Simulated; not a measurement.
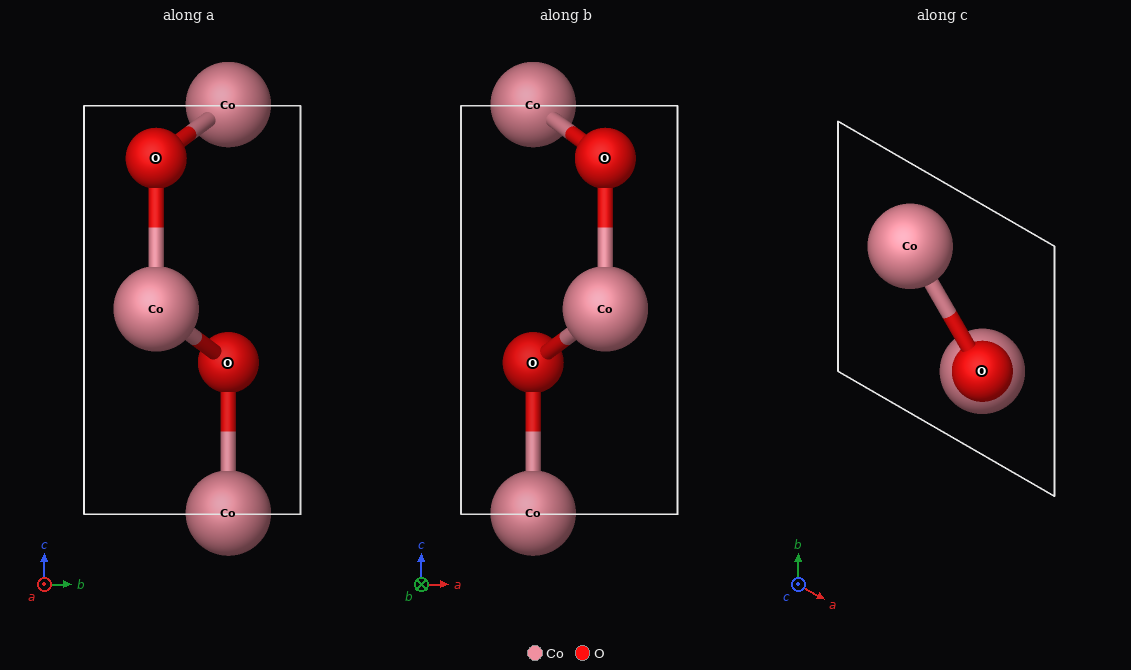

The image is a ball-and-stick drawing of a crystal, viewed along the a axis, along the b axis and along the c axis. The conventional unit cell is drawn as a box.

Edges and angles: a = 3.20 Å, b = 3.20 Å, c = 5.23 Å, α = 90.00°, β = 90.00°, γ = 120.00°.

Connected in the drawing: Co–O up to 2.43 Å (cut-off distances).

Determine the stoichiometry.

Answer. CoO. The cell holds 2 Co, 2 O, counting shared atoms by their share.

State the space group and its number.

Answer. P6_3mc (No. 186), with Co on 2b and O on 2b.

To which structure type does it belong?

Answer. Wurtzite.

Describe the connectivity.

Answer. The bonds build a three-dimensional framework.

The structure comes from a structure listed in the Materials Project. Earlier steps of the study, as a rule a relaxation of our own, may have changed the cell and positions, so they can lie some per cent off the listed ones. The program was used for an electronic-structure calculation on it.
